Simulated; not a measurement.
System: Li, space group P6_3/mmc (No. 194).

Starting cell:
```yaml
crystal:
  lattice:
    - [2.95004, 0.00000, 0.00000]
    - [-1.47502, 2.55481, 0.00000]
    - [0.00000, 0.00000, 9.68781]
  atoms:
    - { symbol: Li, position: [0.00000, 0.00000, 0.00000] }
    - { symbol: Li, position: [0.33333, 0.66667, 0.25000] }
    - { symbol: Li, position: [0.00000, 0.00000, 0.50000] }
    - { symbol: Li, position: [0.66667, 0.33333, 0.75000] }
```

One of the inputs:
```
crystal:
  lattice:
    - [2.9500393383, 0.0, 0.0]
    - [-1.4750196692, 2.5548090092, 0.0]
    - [0.0, 0.0, 9.6878098281]
  atoms:
    - { symbol: Li, position: [0.0, 0.0, 0.0] }
    - { symbol: Li, position: [0.3333333333, 0.6666666667, 0.25] }
    - { symbol: Li, position: [0.0, 0.0, 0.5] }
    - { symbol: Li, position: [0.6666666667, 0.3333333333, 0.75] }
basis:
  ecutwfc: 420
kpoints:
  mp_grid: { grid: [18, 18, 6] }
hamiltonian:
  xc: pbe
  dispersion: d3bj
scf:
  occupations: { method: gaussian, width: 0.1 }
output:
  forces: true
  stress: true
  eigenvalues: true
relax:
  adjacent_minimum: "off"
  f_tol: 0.005
  max_steps: 80
  cell: { stress_tol: 0.05 }
```

Run as:
```bash
dft run input.yaml --threads 1 --pin off --max-ram 2560MiB --backend cpu --events-out ev --progress --plain --runs-dir out
```

How it was computed, with an electronic-structure code: third-order Birch-Murnaghan fit to density functional energies at scaled volumes of the given relaxed cell, shape and atoms relaxed at each volume (as far as symmetry leaves them free); energies count from the fitted minimum; plane waves with PAW datasets, Γ-centred k mesh. Level: PBE with D3(BJ), no spin polarisation.

- wave cutoff: 420 eV
- k mesh: 18×18×6
- occupations: Gaussian
- smearing width: 0.1 eV

Predict the energy above the minimum against volume. The volume takes the values 16.063, 16.611, 17.159, 17.706, 18.254, 18.801, 19.349, 20.079 Å³/atom.

A third-order Birch–Murnaghan fit gives V0 = 18.26 Å³/atom, B0 = 15.6 GPa and B′ = 3.3. The energy above the minimum is 15.4 meV/atom at volume 16.063 Å³/atom and 7.7 meV/atom at 20.079 Å³/atom; the lowest computed point is at volume 18.254 Å³/atom (0.0 meV/atom). The solid is metallic at every point.

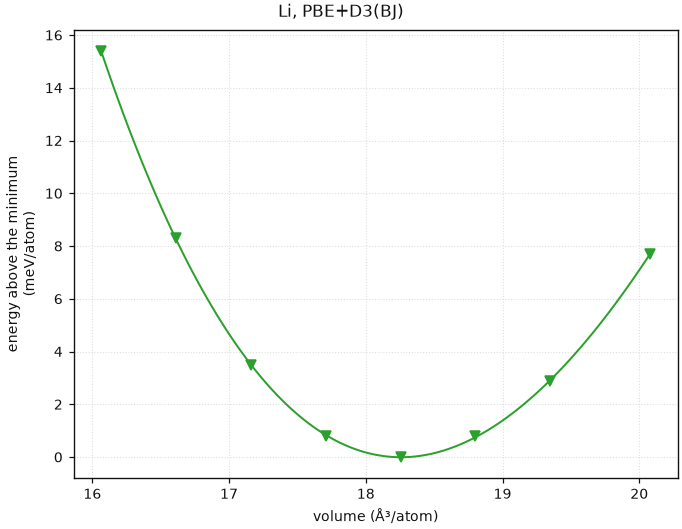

Wall times with 4 atoms in the input, where recorded: PBE+D3(BJ) cell relaxation, 11 s; PBE+D3(BJ) fixed-volume relaxation (7 runs), 9.4 to 12 s each. They ran on one thread of Arm Neoverse V2. The times give a sense of scale, and aren't a controlled comparison. The hosts were shared with other jobs. The program was a development build.
